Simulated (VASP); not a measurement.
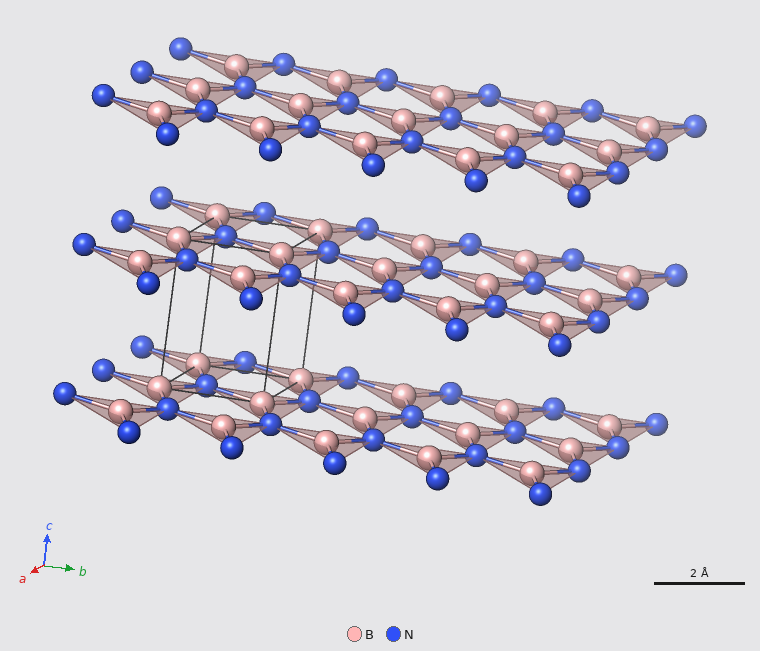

Figure 1. The input geometry (polyhedral view of the cell of the calculation, repeated 2 × 4 × 2, seen slightly off an axis; polyhedra are completed across the faces of the cell).

## BN: band-structure calculation (part 1 of 3)

The run: band-structure calculation of BN (2 atoms in the cell). Method and program: DFT, PBE, plane waves, PAW (VASP 6.6.1).

The structure derives from a Materials Project entry. The geometry comes from this level: r2scan-rvv10 (a point of a series of strains). It belongs to a series of runs on one base structure; here: hydrostatic strain -5.3%.

## INCAR
```
ENCUT = 520.000000
SIGMA = 0.020000
EDIFF = 1.00e-07
GGA = PE
PREC = Accurate
IBRION = -1
ISIF = 2
ISMEAR = -1
NBANDS = 11
NELM = 120
NSW = 0
LASPH = .TRUE.
LCHARG = .TRUE.
LELF = .TRUE.
LWAVE = .FALSE.
LREAL = .FALSE.
```

## KPOINTS
```
KPOINTS created by Atomic Simulation Environment
0
Gamma
12 12 12
0 0 0
```

## KPOINTS_OPT
```
special points
11
Reciprocal
0.0000000000 0.0000000000 0.0000000000 1
-0.3498629863 -0.3498629863 0.3498361305 1
0.3498630853 -0.6501369147 -0.3498746098 1
0.5000000991 -0.4999999009 -0.5000000989 1
0.5000000991 -0.4999999009 -0.0000000992 1
0.3004652424 -0.6995347576 0.1995194411 1
-0.3004651433 -0.3004651433 0.8004420791 1
0.0000000000 0.0000000000 0.4999999998 1
0.0000000495 -0.4999999505 0.4999807601 1
0.3403722137 -0.6596277863 0.1596155330 1
0.3098960000 0.3880210000 0.0104170000 1
```

## POSCAR
```
B  N
 1.0000000000000000
     2.3561215006000000    0.0026307079000000   -0.2315042030000000
    -1.1689244400000001    2.0457049564999998    0.2315452333000000
    -0.8758633087000000   -0.8605277782000000    3.1374682307000001
 B   N
   1   1
Cartesian
  1.1815751210095349  2.0360155408550806 -0.0183994803346899
  0.2991889139361912 -0.1889424354480080  3.0376020648360935
```

Launched with:
```bash
mpirun -np 1 vasp_std
```

## OSZICAR
```
N       E                     dE             d eps       ncg     rms          rms(c)
DAV:   1     0.147066375591E+02    0.14707E+02   -0.49365E+03 19446   0.707E+02
DAV:   2    -0.188043022155E+02   -0.33511E+02   -0.32430E+02 22642   0.174E+02
DAV:   3    -0.194710335043E+02   -0.66673E+00   -0.66582E+00 23181   0.222E+01
DAV:   4    -0.194726074875E+02   -0.15740E-02   -0.15740E-02 20734   0.119E+00
DAV:   5    -0.194726127550E+02   -0.52676E-05   -0.52676E-05 23127   0.617E-02    0.915E+00
DAV:   6    -0.173837918934E+02    0.20888E+01   -0.53057E+00 21583   0.137E+01    0.430E+00
DAV:   7    -0.171170957002E+02    0.26670E+00   -0.47336E-01 22606   0.485E+00    0.250E+00
DAV:   8    -0.170739497663E+02    0.43146E-01   -0.12701E-01 22978   0.231E+00    0.359E-01
DAV:   9    -0.170744734584E+02   -0.52369E-03   -0.23050E-03 21037   0.438E-01    0.167E-01
DAV:  10    -0.170747955782E+02   -0.32212E-03   -0.43735E-04 21376   0.153E-01    0.254E-02
DAV:  11    -0.170748157519E+02   -0.20174E-04   -0.36882E-05 22901   0.444E-02    0.211E-02
DAV:  12    -0.170748150776E+02    0.67427E-06   -0.59216E-06 21730   0.169E-02    0.155E-03
DAV:  13    -0.170748151670E+02   -0.89361E-07   -0.22902E-07 22213   0.424E-03
   1 F= -.17074815E+02 E0= -.17074815E+02  d E =-.139199E-13
       N       E                     dE             ncg
DAV:   1     0.947108677875E+04   -0.45570E+04      250
DAV:   2     0.914979719481E+04   -0.32129E+03      289
DAV:   3     0.914243378434E+04   -0.73634E+01      304
DAV:   4     0.914242124818E+04   -0.12536E-01      263
DAV:   5     0.914242122525E+04   -0.22923E-04      284
DAV:   6     0.914242122518E+04   -0.68165E-07      283
```

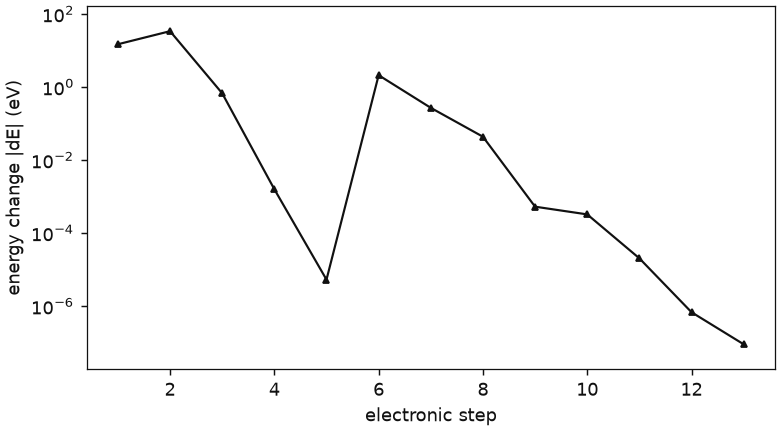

Figure 2. Convergence of the self-consistent field: energy change |dE| against the electronic step. It takes 13 electronic steps. The density is held fixed in the first few steps, and dE rises again when its update begins.

## Parts of OUTCAR
```
k-points           NKPTS =    868   k-points in BZ     NKDIM =    868   number of bands    NBANDS=     11

   NELECT =       8.0000    total number of electrons

   dimension x,y,z NGX =    18 NGY =   18 NGZ =   28
   dimension x,y,z NGXF=    36 NGYF=   36 NGZF=   56

  energy-cutoff  :      520.00
  volume of cell :       14.95
      direct lattice vectors                 reciprocal lattice vectors
     2.356121501  0.002630708 -0.231504203     0.442550697  0.231699054  0.187092696
    -1.168924440  2.045704956  0.231545233     0.012770577  0.480796809  0.135435408
    -0.875863309 -0.860527778  3.137468231     0.031711996 -0.018386451  0.322538189

 k-points in reciprocal lattice and weights: KPOINTS created by Atomic Simulation Env
   0.00000000  0.00000000  0.00000000       0.001
   0.08333333 -0.00000000 -0.00000000       0.001
   0.00000000  0.08333333 -0.08333333       0.001
   0.16666667 -0.00000000 -0.00000000       0.001
   0.00000000  0.16666667 -0.16666667       0.001
   0.25000000 -0.00000000 -0.00000000       0.001
   0.00000000  0.25000000 -0.25000000       0.001
   0.33333333 -0.00000000 -0.00000000       0.001
   0.00000000  0.33333333 -0.33333333       0.001
   0.41666667 -0.00000000 -0.00000000       0.001
   0.00000000  0.41666667 -0.41666667       0.001
   0.50000000 -0.00000000 -0.00000000       0.001
   0.00000000  0.50000000  0.50000000       0.001
   0.00000000  0.08333333 -0.00000000       0.001
   0.08333333 -0.00000000 -0.08333333       0.001
   0.08333333  0.08333333  0.00000000       0.001
   0.08333333  0.08333333 -0.16666667       0.001
   0.16666667  0.08333333 -0.00000000       0.001
   0.08333333  0.16666667 -0.25000000       0.001
   0.25000000  0.08333333 -0.00000000       0.001
   0.08333333  0.25000000 -0.33333333       0.001
   0.33333333  0.08333333 -0.00000000       0.001
   0.08333333  0.33333333 -0.41666667       0.001
   0.41666667  0.08333333 -0.00000000       0.001
   0.08333333  0.41666667  0.50000000       0.001
   0.50000000  0.08333333 -0.00000000       0.001
   0.08333333  0.50000000  0.41666667       0.001
  -0.41666667  0.08333333  0.00000000       0.001
   0.08333333 -0.41666667  0.33333333       0.001
  -0.33333333  0.08333333  0.00000000       0.001
   0.08333333 -0.33333333  0.25000000       0.001
  -0.25000000  0.08333333  0.00000000       0.001
   0.08333333 -0.25000000  0.16666667       0.001
  -0.16666667  0.08333333  0.00000000       0.001
   0.08333333 -0.16666667  0.08333333       0.001
  -0.08333333  0.08333333  0.00000000       0.001
  -0.00000000  0.16666667 -0.00000000       0.001
   0.16666667 -0.00000000 -0.16666667       0.001
   0.08333333  0.16666667 -0.00000000       0.001
   0.16666667  0.08333333 -0.25000000       0.001
   0.16666667  0.16666667 -0.00000000       0.001
   0.16666667  0.16666667 -0.33333333       0.001
   0.25000000  0.16666667 -0.00000000       0.001
   0.16666667  0.25000000 -0.41666667       0.001
   0.33333333  0.16666667 -0.00000000       0.001
   0.16666667  0.33333333  0.50000000       0.001
   0.41666667  0.16666667 -0.00000000       0.001
   0.16666667  0.41666667  0.41666667       0.001
   0.50000000  0.16666667 -0.00000000       0.001
   0.16666667  0.50000000  0.33333333       0.001
  -0.41666667  0.16666667  0.00000000       0.001
   0.16666667 -0.41666667  0.25000000       0.001
  -0.33333333  0.16666667  0.00000000       0.001
   0.16666667 -0.33333333  0.16666667       0.001
  -0.25000000  0.16666667  0.00000000       0.001
   0.16666667 -0.25000000  0.08333333       0.001
  -0.16666667  0.16666667  0.00000000       0.001
  -0.08333333  0.16666667  0.00000000       0.001
   0.16666667 -0.08333333 -0.08333333       0.001
  -0.00000000  0.25000000 -0.00000000       0.001
   0.25000000 -0.00000000 -0.25000000       0.001
   0.08333333  0.25000000 -0.00000000       0.001
   0.25000000  0.08333333 -0.33333333       0.001
   0.16666667  0.25000000  0.00000000       0.001
   0.25000000  0.16666667 -0.41666667       0.001
   0.25000000  0.25000000 -0.00000000       0.001
   0.25000000  0.25000000  0.50000000       0.001
   0.33333333  0.25000000 -0.00000000       0.001
   0.25000000  0.33333333  0.41666667       0.001
   0.41666667  0.25000000 -0.00000000       0.001
   0.25000000  0.41666667  0.33333333       0.001
   0.50000000  0.25000000 -0.00000000       0.001
   0.25000000  0.50000000  0.25000000       0.001
  -0.41666667  0.25000000  0.00000000       0.001
   0.25000000 -0.41666667  0.16666667       0.001
  -0.33333333  0.25000000  0.00000000       0.001
   0.25000000 -0.33333333  0.08333333       0.001
  -0.25000000  0.25000000  0.00000000       0.001
  -0.16666667  0.25000000 -0.00000000       0.001
   0.25000000 -0.16666667 -0.08333333       0.001
  -0.08333333  0.25000000 -0.00000000       0.001
   0.25000000 -0.08333333 -0.16666667       0.001
   0.00000000  0.33333333 -0.00000000       0.001
   0.33333333 -0.00000000 -0.33333333       0.001
   0.08333333  0.33333333 -0.00000000       0.001
   0.33333333  0.08333333 -0.41666667       0.001
   0.16666667  0.33333333 -0.00000000       0.001
   0.33333333  0.16666667  0.50000000       0.001
   0.25000000  0.33333333 -0.00000000       0.001
   0.33333333  0.25000000  0.41666667       0.001
   0.33333333  0.33333333 -0.00000000       0.001
   0.33333333  0.33333333  0.33333333       0.001
   0.41666667  0.33333333 -0.00000000       0.001
   0.33333333  0.41666667  0.25000000       0.001
   0.50000000  0.33333333 -0.00000000       0.001
   0.33333333  0.50000000  0.16666667       0.001
  -0.41666667  0.33333333  0.00000000       0.001
   0.33333333 -0.41666667  0.08333333       0.001
  -0.33333333  0.33333333  0.00000000       0.001
  -0.25000000  0.33333333  0.00000000       0.001
   0.33333333 -0.25000000 -0.08333333       0.001
  -0.16666667  0.33333333 -0.00000000       0.001
   0.33333333 -0.16666667 -0.16666667       0.001
  -0.08333333  0.33333333  0.00000000       0.001
   0.33333333 -0.08333333 -0.25000000       0.001
   0.00000000  0.41666667  0.00000000       0.001
   0.41666667 -0.00000000 -0.41666667       0.001
   0.08333333  0.41666667 -0.00000000       0.001
   0.41666667  0.08333333  0.50000000       0.001
   0.16666667  0.41666667 -0.00000000       0.001
   0.41666667  0.16666667  0.41666667       0.001
   0.25000000  0.41666667 -0.00000000       0.001
   0.41666667  0.25000000  0.33333333       0.001
   0.33333333  0.41666667 -0.00000000       0.001
   0.41666667  0.33333333  0.25000000       0.001
   0.41666667  0.41666667 -0.00000000       0.001
   0.41666667  0.41666667  0.16666667       0.001
   0.50000000  0.41666667  0.00000000       0.001
   0.41666667  0.50000000  0.08333333       0.001
  -0.41666667  0.41666667  0.00000000       0.001
  -0.33333333  0.41666667  0.00000000       0.001
   0.41666667 -0.33333333 -0.08333333       0.001
  -0.25000000  0.41666667  0.00000000       0.001
   0.41666667 -0.25000000 -0.16666667       0.001
  -0.16666667  0.41666667  0.00000000       0.001
   0.41666667 -0.16666667 -0.25000000       0.001
  -0.08333333  0.41666667 -0.00000000       0.001
   0.41666667 -0.08333333 -0.33333333       0.001
  -0.00000000  0.50000000 -0.00000000       0.001
   0.50000000 -0.00000000  0.50000000       0.001
   0.08333333  0.50000000 -0.00000000       0.001
   0.50000000  0.08333333  0.41666667       0.001
   0.16666667  0.50000000 -0.00000000       0.001
   0.50000000  0.16666667  0.33333333       0.001
   0.25000000  0.50000000 -0.00000000       0.001
   0.50000000  0.25000000  0.25000000       0.001
   0.33333333  0.50000000 -0.00000000       0.001
   0.50000000  0.33333333  0.16666667       0.001
   0.41666667  0.50000000 -0.00000000       0.001
   0.50000000  0.41666667  0.08333333       0.001
   0.50000000  0.50000000 -0.00000000       0.001
  -0.00000000  0.00000000  0.08333333       0.001
   0.08333333 -0.00000000  0.08333333       0.001
   0.00000000  0.08333333 -0.16666667       0.001
   0.16666667 -0.00000000  0.08333333       0.001
   0.00000000  0.16666667 -0.25000000       0.001
   0.25000000 -0.00000000  0.08333333       0.001
   0.00000000  0.25000000 -0.33333333       0.001
   0.33333333 -0.00000000  0.08333333       0.001
   0.00000000  0.33333333 -0.41666667       0.001
   0.41666667 -0.00000000  0.08333333       0.001
   0.00000000  0.41666667  0.50000000       0.001
   0.50000000 -0.00000000  0.08333333       0.001
  -0.00000000  0.50000000  0.41666667       0.001
  -0.41666667  0.00000000  0.08333333       0.001
   0.00000000 -0.41666667  0.33333333       0.001
  -0.33333333  0.00000000  0.08333333       0.001
  -0.00000000 -0.33333333  0.25000000       0.001
  -0.25000000  0.00000000  0.08333333       0.001
  -0.00000000 -0.25000000  0.16666667       0.001
  -0.16666667  0.00000000  0.08333333       0.001
   0.00000000 -0.16666667  0.08333333       0.001
   0.00000000  0.08333333  0.08333333       0.001
   0.08333333 -0.00000000 -0.16666667       0.001
   0.08333333  0.08333333  0.08333333       0.001
   0.08333333  0.08333333 -0.25000000       0.001
   0.16666667  0.08333333  0.08333333       0.001
   0.08333333  0.16666667 -0.33333333       0.001
   0.25000000  0.08333333  0.08333333       0.001
   0.08333333  0.25000000 -0.41666667       0.001
   0.33333333  0.08333333  0.08333333       0.001
   0.08333333  0.33333333  0.50000000       0.001
   0.41666667  0.08333333  0.08333333       0.001
   0.08333333  0.41666667  0.41666667       0.001
   0.50000000  0.08333333  0.08333333       0.001
   0.08333333  0.50000000  0.33333333       0.001
  -0.41666667  0.08333333  0.08333333       0.001
   0.08333333 -0.41666667  0.25000000       0.001
  -0.33333333  0.08333333  0.08333333       0.001
   0.08333333 -0.33333333  0.16666667       0.001
  -0.25000000  0.08333333  0.08333333       0.001
   0.08333333 -0.25000000  0.08333333       0.001
  -0.08333333  0.08333333  0.08333333       0.001
  -0.00000000  0.16666667  0.08333333       0.001
   0.16666667 -0.00000000 -0.25000000       0.001
   0.08333333  0.16666667  0.08333333       0.001
   0.16666667  0.08333333 -0.33333333       0.001
   0.16666667  0.16666667  0.08333333       0.001
   0.16666667  0.16666667 -0.41666667       0.001
   0.25000000  0.16666667  0.08333333       0.001
   0.16666667  0.25000000  0.50000000       0.001
   0.33333333  0.16666667  0.08333333       0.001
   0.16666667  0.33333333  0.41666667       0.001
   0.41666667  0.16666667  0.08333333       0.001
   0.16666667  0.41666667  0.33333333       0.001
   0.50000000  0.16666667  0.08333333       0.001
   0.16666667  0.50000000  0.25000000       0.001
  -0.41666667  0.16666667  0.08333333       0.001
   0.16666667 -0.41666667  0.16666667       0.001
  -0.33333333  0.16666667  0.08333333       0.001
   0.16666667 -0.33333333  0.08333333       0.001
  -0.16666667  0.16666667  0.08333333       0.001
  -0.08333333  0.16666667  0.08333333       0.001
   0.16666667 -0.08333333 -0.16666667       0.001
  -0.00000000  0.25000000  0.08333333       0.001
   0.25000000 -0.00000000 -0.33333333       0.001
   0.08333333  0.25000000  0.08333333       0.001
   0.25000000  0.08333333 -0.41666667       0.001
   0.16666667  0.25000000  0.08333333       0.001
   0.25000000  0.16666667  0.50000000       0.001
   0.25000000  0.25000000  0.08333333       0.001
   0.25000000  0.25000000  0.41666667       0.001
   0.33333333  0.25000000  0.08333333       0.001
   0.25000000  0.33333333  0.33333333       0.001
   0.41666667  0.25000000  0.08333333       0.001
   0.25000000  0.41666667  0.25000000       0.001
   0.50000000  0.25000000  0.08333333       0.001
   0.25000000  0.50000000  0.16666667       0.001
  -0.41666667  0.25000000  0.08333333       0.001
   0.25000000 -0.41666667  0.08333333       0.001
  -0.25000000  0.25000000  0.08333333       0.001
  -0.16666667  0.25000000  0.08333333       0.001
   0.25000000 -0.16666667 -0.16666667       0.001
  -0.08333333  0.25000000  0.08333333       0.001
   0.25000000 -0.08333333 -0.25000000       0.001
  -0.00000000  0.33333333  0.08333333       0.001
   0.33333333 -0.00000000 -0.41666667       0.001
   0.08333333  0.33333333  0.08333333       0.001
   0.33333333  0.08333333  0.50000000       0.001
   0.16666667  0.33333333  0.08333333       0.001
   0.33333333  0.16666667  0.41666667       0.001
   0.25000000  0.33333333  0.08333333       0.001
   0.33333333  0.25000000  0.33333333       0.001
   0.33333333  0.33333333  0.08333333       0.001
   0.33333333  0.33333333  0.25000000       0.001
   0.41666667  0.33333333  0.08333333       0.001
   0.33333333  0.41666667  0.16666667       0.001
   0.50000000  0.33333333  0.08333333       0.001
   0.33333333  0.50000000  0.08333333       0.001
  -0.33333333  0.33333333  0.08333333       0.001
  -0.25000000  0.33333333  0.08333333       0.001
   0.33333333 -0.25000000 -0.16666667       0.001
  -0.16666667  0.33333333  0.08333333       0.001
   0.33333333 -0.16666667 -0.25000000       0.001
  -0.08333333  0.33333333  0.08333333       0.001
   0.33333333 -0.08333333 -0.33333333       0.001
  -0.00000000  0.41666667  0.08333333       0.001
   0.41666667 -0.00000000  0.50000000       0.001
   0.08333333  0.41666667  0.08333333       0.001
   0.41666667  0.08333333  0.41666667       0.001
   0.16666667  0.41666667  0.08333333       0.001
   0.41666667  0.16666667  0.33333333       0.001
   0.25000000  0.41666667  0.08333333       0.001
   0.41666667  0.25000000  0.25000000       0.001
   0.33333333  0.41666667  0.08333333       0.001
   0.41666667  0.33333333  0.16666667       0.001
   0.41666667  0.41666667  0.08333333       0.001
  -0.41666667  0.41666667  0.08333333       0.001
  -0.33333333  0.41666667  0.08333333       0.001
   0.41666667 -0.33333333 -0.16666667       0.001
  -0.25000000  0.41666667  0.08333333       0.001
   0.41666667 -0.25000000 -0.25000000       0.001
  -0.16666667  0.41666667  0.08333333       0.001
   0.41666667 -0.16666667 -0.33333333       0.001
  -0.08333333  0.41666667  0.08333333       0.001
   0.41666667 -0.08333333 -0.41666667       0.001
  -0.00000000  0.50000000  0.08333333       0.001
   0.50000000 -0.00000000  0.41666667       0.001
```

The PBE single point behind this (2 atoms in its input) took 1.7 min of wall time on one MPI rank of Intel Xeon Platinum 8488C. The host was shared with other jobs, which can slow a run.
